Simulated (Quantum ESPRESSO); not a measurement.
# RbBr (P1) in Quantum ESPRESSO: real-space fields with vdW-DF

Aim: the real-space fields of RbBr with vdW-DF.

All numbers are computed with Quantum ESPRESSO 7.5; they aren't measurements. Logs are shortened: lines on timing, memory, paths and dates and some standing lists are left out, and cuts for length are marked.

### Step 1. The structure

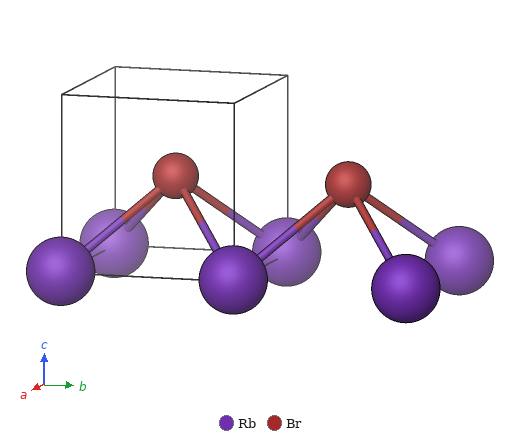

The structure, seen slightly off an axis (rubidium purple, bromine red).

The cell comes from a database or a generator and needn't be the stable form of this composition.

### Step 2. Real-space fields, vdW-DF

pw.in reads:

```
&CONTROL
  calculation = 'scf'
  prefix = 'pwscf'
  outdir = './tmp'
  pseudo_dir = './pseudo'
  tprnfor = .true.
  tstress = .true.
  disk_io = 'low'
/
&SYSTEM
  ibrav = 0
  nat = 2
  ntyp = 2
  ecutwfc = 45
  ecutrho = 360
  nbnd = 14
  input_dft = 'vdw-df'
  occupations = 'smearing'
  smearing = 'fd'
  degauss = 0.00367493
/
&ELECTRONS
  conv_thr = 4d-10
  electron_maxstep = 120
  mixing_beta = 0.5
/
ATOMIC_SPECIES
Rb    85.4678 rb_pbesol_v1.uspp.F.UPF
Br    79.9040 br_pbesol_v1.4.uspp.F.UPF
CELL_PARAMETERS bohr
   7.7971560660    0.0000000000    0.0000000000
   0.0000000000    7.7971560660    0.0000000000
   0.0000000000    0.0000000000    7.7971560660
ATOMIC_POSITIONS bohr
Rb     0.0413246932    7.7646803652    0.0785191549
Br     3.8572533398    3.9310537338    3.8200588781
K_POINTS automatic
7 7 7 0 0 0
```

pp_density.in reads:

```
&INPUTPP
  prefix = 'pwscf'
  outdir = './tmp'
  filplot = 'density.dat'
  plot_num = 0
/
&PLOT
  nfile = 1
  filepp(1) = 'density.dat'
  iflag = 3
  output_format = 6
  fileout = 'density.cube'
/
```

pp_potential.in reads:

```
&INPUTPP
  prefix = 'pwscf'
  outdir = './tmp'
  filplot = 'potential.dat'
  plot_num = 11
/
&PLOT
  nfile = 1
  filepp(1) = 'potential.dat'
  iflag = 3
  output_format = 6
  fileout = 'potential.cube'
/
```

pp_potential_ks.in reads:

```
&INPUTPP
  prefix = 'pwscf'
  outdir = './tmp'
  filplot = 'potential_ks.dat'
  plot_num = 1
/
&PLOT
  nfile = 1
  filepp(1) = 'potential_ks.dat'
  iflag = 3
  output_format = 6
  fileout = 'potential_ks.cube'
/
```

Potentials or basis: GBRV 1.5 PBEsol.

The run is started by

```bash
$ OMP_NUM_THREADS=1 pw.x -in pw.in > pw.out
$ OMP_NUM_THREADS=1 pp.x -in pp_density.in > pp_density.out
$ OMP_NUM_THREADS=1 pp.x -in pp_potential.in > pp_potential.out
$ OMP_NUM_THREADS=1 pp.x -in pp_potential_ks.in > pp_potential_ks.out
```

pw.out:

```text
This program is part of the open-source Quantum ESPRESSO suite
     for quantum simulation of materials; please cite
         "P. Giannozzi et al., J. Phys.:Condens. Matter 21 395502 (2009);
         "P. Giannozzi et al., J. Phys.:Condens. Matter 29 465901 (2017);
         "P. Giannozzi et al., J. Chem. Phys. 152 154105 (2020);
     in publications or presentations arising from this work. More details at

     IMPORTANT: XC functional enforced from input :
     Exchange-correlation= VDW-DF
                           (   1   4   4   0   1   0   0)
     Any further DFT definition will be discarded
     Please, verify this is what you really want

     G-vector sticks info
     --------------------
     sticks:   dense  smooth     PW     G-vecs:    dense   smooth      PW
     Sum        1749     877    261                54795    19381    3119

     Using Slab Decomposition

     bravais-lattice index     =            0
     lattice parameter (alat)  =       7.7972  a.u.
     unit-cell volume          =     474.0331 (a.u.)^3
     number of atoms/cell      =            2
     number of atomic types    =            2
     number of electrons       =        16.00
     number of Kohn-Sham states=           14
     kinetic-energy cutoff     =      45.0000  Ry
     charge density cutoff     =     360.0000  Ry
     scf convergence threshold =      4.0E-10
     mixing beta               =       0.5000
     number of iterations used =            8  plain     mixing
     Exchange-correlation= VDW-DF
                           (   1   4   4   0   1   0   0)

     celldm(1)=   7.797156  celldm(2)=   0.000000  celldm(3)=   0.000000
     celldm(4)=   0.000000  celldm(5)=   0.000000  celldm(6)=   0.000000

     crystal axes: (cart. coord. in units of alat)
               a(1) = (   1.000000   0.000000   0.000000 )
               a(2) = (   0.000000   1.000000   0.000000 )
               a(3) = (   0.000000   0.000000   1.000000 )

     reciprocal axes: (cart. coord. in units 2 pi/alat)
               b(1) = (  1.000000  0.000000  0.000000 )
               b(2) = (  0.000000  1.000000  0.000000 )
               b(3) = (  0.000000  0.000000  1.000000 )

     PseudoPot. # 1 for Rb read from file:
     rb_pbesol_v1.uspp.F.UPF
     Pseudo is Ultrasoft + core correction, Zval =  9.0
     Generated by new atomic code, or converted to UPF format
     Using radial grid of  881 points,  6 beta functions with:
                l(1) =   0
                l(2) =   0
                l(3) =   1
                l(4) =   1
                l(5) =   2
                l(6) =   2
     Q(r) pseudized with  8 coefficients,  rinner =    1.900   1.900   1.900
                                                       1.900   1.900

     PseudoPot. # 2 for Br read from file:
     br_pbesol_v1.4.uspp.F.UPF
     Pseudo is Ultrasoft + core correction, Zval =  7.0
     Generated by new atomic code, or converted to UPF format
     Using radial grid of  879 points,  6 beta functions with:
                l(1) =   0
                l(2) =   0
                l(3) =   1
                l(4) =   1
                l(5) =   2
                l(6) =   2
     Q(r) pseudized with  8 coefficients,  rinner =    1.200   1.200   1.200
                                                       1.200   1.200

     atomic species   valence    mass     pseudopotential
     Rb                9.00    85.46780     Rb( 1.00)
     Br                7.00    79.90400     Br( 1.00)

     No symmetry found

   Cartesian axes

     site n.     atom                  positions (alat units)
         1        Rb     tau(   1) = (   0.0053000   0.9958349   0.0100702  )
         2        Br     tau(   2) = (   0.4947000   0.5041651   0.4899298  )

     number of k points=   172  Fermi-Dirac smearing, width (Ry)=  0.0037

     Number of k-points >= 100: set verbosity='high' to print them.

     Dense  grid:    54795 G-vectors     FFT dimensions: (  48,  48,  48)

     Smooth grid:    19381 G-vectors     FFT dimensions: (  36,  36,  36)

     Initial potential from superposition of free atoms

     starting charge      15.4942, renormalised to      16.0000

     negative rho (up, down):  7.112E-02 0.000E+00

     %%%%%%%%%%%%%%%%%%%%%%%%%%%%%%%%%%%%%%%%%%%%%%%%%%%%%%%%%%%%%%%%%%%%%%%%
     %                                                                      %
     % You are using vdW-DF, which was implemented by the Thonhauser group. %
     % Please cite the following two papers that made this development      %
     % possible and the two reviews that describe the various versions:     %
     %                                                                      %
     %   T. Thonhauser et al., PRL 115, 136402 (2015).                      %
     %   T. Thonhauser et al., PRB 76, 125112 (2007).                       %
     %   K. Berland et al., Rep. Prog. Phys. 78, 066501 (2015).             %
     %   D.C. Langreth et al., J. Phys.: Condens. Matter 21, 084203 (2009). %
     %                                                                      %
     % If you are calculating stress with vdW-DF, please also cite:         %
     %                                                                      %
     %   R. Sabatini et al., J. Phys.: Condens. Matter 24, 424209 (2012).   %
     %                                                                      %
     %%%%%%%%%%%%%%%%%%%%%%%%%%%%%%%%%%%%%%%%%%%%%%%%%%%%%%%%%%%%%%%%%%%%%%%%

     %%%%%%%%%%%%%%%%%%%%%%%%%%%%%%%%%%%%%%%%%%%%%%%%%%%%%%%%%%%%%%%%%%%%%%%%
     %                                                                      %
     %  vdW-DF NEWS:                                                        %
     %                                                                      %
     %  * vdW-DF3 is now available. DOI: 10.1021/acs.jctc.0c00471           %
     %    use with input_dft = 'vdW-DF3-opt1' or 'vdW-DF3-opt2'             %
     %                                                                      %
     %  * Unscreened and range-separated hybrid vdW-DF-cx functionals       %
     %    DOI: 10.1063/1.4986522 and 10.1088/1361-648X/ac2ad2               %
     %    use with input_dft = 'vdW-DF-cx0'    and 'vdW-DF-ahcx'            %
     %  * Unscreened and range-separated hybrid vdW-DF2-b86r functionals    %
     %    DOI: 10.1063/1.4986522 and DOI: 10.1103/PhysRevX.12.041003        %
     %    use with input_dft = 'vdW-DF2-br0' and 'vdW-DF2-ahbr'             %
     %                                                                      %
     %%%%%%%%%%%%%%%%%%%%%%%%%%%%%%%%%%%%%%%%%%%%%%%%%%%%%%%%%%%%%%%%%%%%%%%%

     Starting wfcs are   14 randomized atomic wfcs

     Self-consistent Calculation

     iteration #  1     ecut=    45.00 Ry     beta= 0.50
     Davidson diagonalization with overlap
     ethr =  1.00E-02,  avg # of iterations =  4.9

     Threshold (ethr) on eigenvalues was too large:
     Diagonalizing with lowered threshold

     Davidson diagonalization with overlap
     ethr =  4.59E-04,  avg # of iterations =  4.1

     negative rho (up, down):  6.886E-02 0.000E+00

     total energy              =     -94.96818946 Ry
     estimated scf accuracy    <       0.07580965 Ry

     iteration #  2     ecut=    45.00 Ry     beta= 0.50
     Davidson diagonalization with overlap
     ethr =  4.74E-04,  avg # of iterations =  2.0

     negative rho (up, down):  6.880E-02 0.000E+00

     total energy              =     -94.98023004 Ry
     estimated scf accuracy    <       0.00487148 Ry

     iteration #  3     ecut=    45.00 Ry     beta= 0.50
     Davidson diagonalization with overlap
     ethr =  3.04E-05,  avg # of iterations =  5.6

     negative rho (up, down):  6.880E-02 0.000E+00

     total energy              =     -94.98061873 Ry
     estimated scf accuracy    <       0.00072606 Ry

     iteration #  4     ecut=    45.00 Ry     beta= 0.50
     Davidson diagonalization with overlap
     ethr =  4.54E-06,  avg # of iterations =  5.6

     negative rho (up, down):  6.863E-02 0.000E+00

     total energy              =     -94.98075352 Ry
     estimated scf accuracy    <       0.00005554 Ry

     iteration #  5     ecut=    45.00 Ry     beta= 0.50
     Davidson diagonalization with overlap
     ethr =  3.47E-07,  avg # of iterations =  2.9

     negative rho (up, down):  6.856E-02 0.000E+00

     total energy              =     -94.98076448 Ry
     estimated scf accuracy    <       0.00000304 Ry

     iteration #  6     ecut=    45.00 Ry     beta= 0.50
     Davidson diagonalization with overlap
     ethr =  1.90E-08,  avg # of iterations =  5.6

     negative rho (up, down):  6.841E-02 0.000E+00

     total energy              =     -94.98076759 Ry
     estimated scf accuracy    <       0.00000038 Ry

     iteration #  7     ecut=    45.00 Ry     beta= 0.50
     Davidson diagonalization with overlap
     ethr =  2.39E-09,  avg # of iterations =  4.1

     negative rho (up, down):  6.838E-02 0.000E+00

     total energy              =     -94.98076773 Ry
     estimated scf accuracy    <       0.00000004 Ry

     iteration #  8     ecut=    45.00 Ry     beta= 0.50
     Davidson diagonalization with overlap
     ethr =  2.60E-10,  avg # of iterations =  4.4

     negative rho (up, down):  6.838E-02 0.000E+00

     total energy              =     -94.98076776 Ry
     estimated scf accuracy    <          6.8E-09 Ry

     iteration #  9     ecut=    45.00 Ry     beta= 0.50
     Davidson diagonalization with overlap
     ethr =  4.26E-11,  avg # of iterations =  3.0

     negative rho (up, down):  6.837E-02 0.000E+00

     total energy              =     -94.98076776 Ry
     estimated scf accuracy    <          9.6E-10 Ry

     iteration # 10     ecut=    45.00 Ry     beta= 0.50
     Davidson diagonalization with overlap
     ethr =  5.98E-12,  avg # of iterations =  4.8

     negative rho (up, down):  6.837E-02 0.000E+00

     End of self-consistent calculation

     Number of k-points >= 100: set verbosity='high' to print the bands.

     the Fermi energy is     4.5012 ev

!    total energy              =     -94.98076776 Ry
     estimated scf accuracy    <          1.6E-11 Ry
     smearing contrib. (-TS)   =      -0.00000000 Ry
     internal energy E=F+TS    =     -94.98076776 Ry

     The total energy is F=E-TS. E is the sum of the following terms:
     one-electron contribution =     -13.25039728 Ry
     hartree contribution      =      12.41398988 Ry
     xc contribution           =     -33.89963223 Ry
     ewald contribution        =     -60.24472814 Ry

     convergence has been achieved in  10 iterations

     negative rho (up, down):  6.837E-02 0.000E+00

     Forces acting on atoms (cartesian axes, Ry/au):

     atom    1 type  1   force =    -0.00188508    0.00148354   -0.00354501
     atom    2 type  2   force =     0.00188508   -0.00148354    0.00354501

     Total force =     0.006053     Total SCF correction =     0.000001

     Computing stress (Cartesian axis) and pressure

     negative rho (up, down):  6.837E-02 0.000E+00
          total   stress  (Ry/bohr**3)                   (kbar)     P=       14.44
   0.00009851  -0.00000119   0.00000284           14.49       -0.17        0.42
  -0.00000119   0.00009870  -0.00000224           -0.17       14.52       -0.33
   0.00000284  -0.00000224   0.00009725            0.42       -0.33       14.31

=------------------------------------------------------------------------------=
   JOB DONE.
=------------------------------------------------------------------------------=
```

Wall time 7.4 min (1 thread of AMD EPYC 9R14 (Zen 4), shared host); peak memory 0.31 GiB.

Results:

| Item | Value |
| --- | --- |
| Free energy | -1292.2792 eV |
| Pressure | 1.4 GPa |
| Largest force | 0.110 eV/Å |
| Band gap on the k mesh | 4.33 eV, indirect (least direct gap 4.45 eV) |

Forces on the atoms (eV/Å):
```
Rb  -0.048  0.038 -0.091
Br   0.048 -0.038  0.091
```

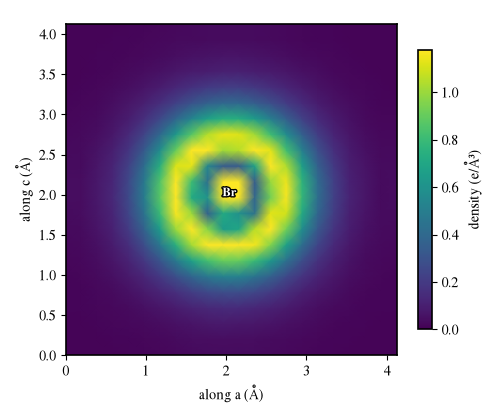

Electron density as the program wrote it (valence pseudo-density) in the ac plane at y = 0.504 (fractional), which holds Br.

Caveat: the potentials were made for another functional, which shifts forces and pressure; an odd mesh through Γ misses points on the zone boundary, where band edges often lie.

### Step 3. For comparison

An earlier run on the cell as given: functional PBE; potentials or basis SSSP 1.3 efficiency PBE; cutoff 816 eV; density cutoff 5987 eV; k mesh 7 × 7 × 7; occupations fermi-dirac, width 0.05 eV; no spin polarisation.

- Pressure: 0.9 GPa
- Largest force: 0.083 eV/Å
- Band gap on the k mesh: 4.11 eV, indirect (least direct gap 4.23 eV)
